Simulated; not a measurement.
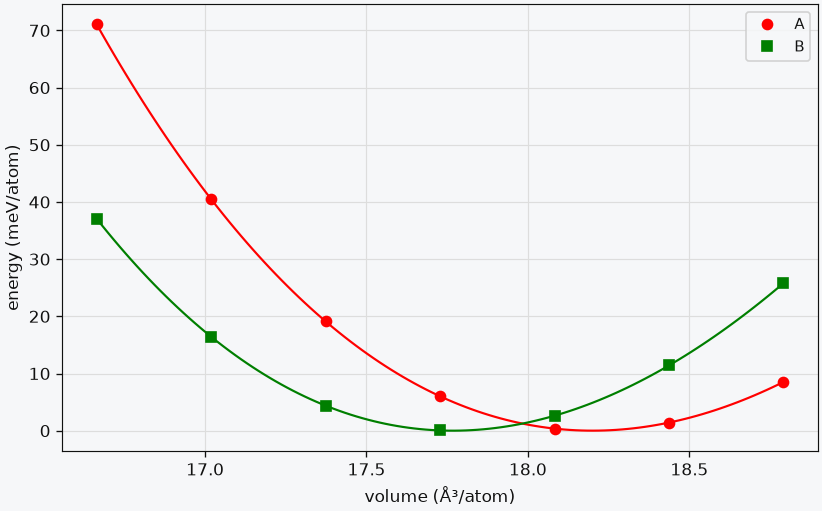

The figure compares two calculations of the energy against volume, each curve from its own zero. The first is for MoS₂, space group R3m (No. 160).

The cell holds 3 atoms.

Calculation: plane-wave DFT, no spin polarisation; energies at scaled volumes of the given cell, shape and fractions fixed, counted from the fit's minimum, third-order Birch-Murnaghan fit. Level: r2SCAN.

- k mesh: 10×10×10
- occupations: Fermi–Dirac
- smearing width: 0.05 eV
- potentials: built-in PAW
- wave cutoff: 500 eV
- density cutoff: 2000 eV

In the second, the level changes from r2SCAN to PBEsol. The second calculation uses wave cutoff 420.0 eV.

Which of A and B is the second calculation, and what did the change do?

Answer. B. The equilibrium volume falls from 18.20 to 17.77 Å³/atom (−2.4 %) and the bulk modulus rises from 150 to 155 GPa (+3.3 %).

For both, limits of the calculation: the atomic fractions, and in a volume scan the shape, are frozen while scaling, which makes layered, chain and framework solids too stiff.

V0 and the bulk modulus come from third-order Birch–Murnaghan fits.

Wall times with 3 atoms in the input: PBEsol single point (7 runs), 5.3 to 8.2 s each; r2SCAN single point (7 runs), 15 to 25 s each; PBEsol equation of state, 48 s; r2SCAN equation of state, 2.3 min. They ran on 2 threads of AMD EPYC (Zen 3) or Arm Neoverse V2. This isn't a like-for-like benchmark. The hosts were shared, so the times are rough. The program was a development build.
